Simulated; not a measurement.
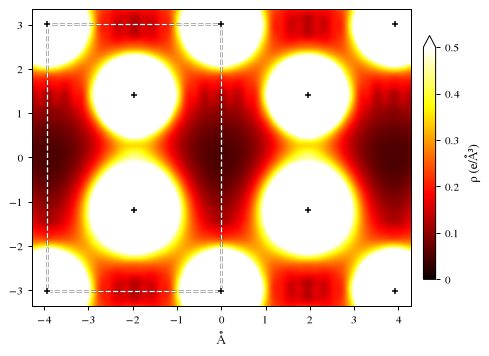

The valence electron density on a plane through atoms (crosses mark nuclei in the plane).

These are results of DFT PBEsol, scalar-relativistic, plane waves, PAW, not measurements.

Candidates:
A. ZnNi, a = 2.75 Å, b = 2.75 Å, c = 3.33 Å, α = 90.00°, β = 90.00°, γ = 90.00°. Space group P4/mmm; changed on purpose from its base cell (volume × 1.10, shape and atoms relaxed); computed pressure about −13 GPa in this cell; computed without spin polarisation.
B. TiB2, a = 3.04 Å, b = 3.04 Å, c = 3.23 Å, α = 90.00°, β = 90.00°, γ = 120.00°. Space group P6/mmm; changed on purpose from its base cell (volume × 1.03, shape and atoms relaxed); computed pressure about −7 GPa in this cell; computed without spin polarisation.
C. Cu2Sb, a = 3.93 Å, b = 3.93 Å, c = 6.02 Å, α = 90.00°, β = 90.00°, γ = 90.00°. Space group P4/nmm; computed without spin polarisation.

**Which system is this?**

Candidate C: Cu2Sb on the (100) plane of the conventional cell, which holds Cu and Sb. Cu–Cu (2.53 Å): the density is about 0.28 e/Å³ at the midpoint. Cu–Sb (2.60 Å): ρ at the midpoint is about 0.41 e/Å³, with its minimum of 0.35 e/Å³ about 1.1 Å from Cu.

Run times: 3 timed runs behind this (inputs of 2 to 6 atoms) needed 17 to 67 s of wall time each, on one thread of AMD EPYC (Zen 3) or Intel Xeon 6975P-C (Granite Rapids). Launch command: `dft run input.yaml --threads 1 --pin off --max-ram 2560MiB --backend cpu --events-out ev --progress --plain --runs-dir out`. The hosts were shared, and the program was a development build.
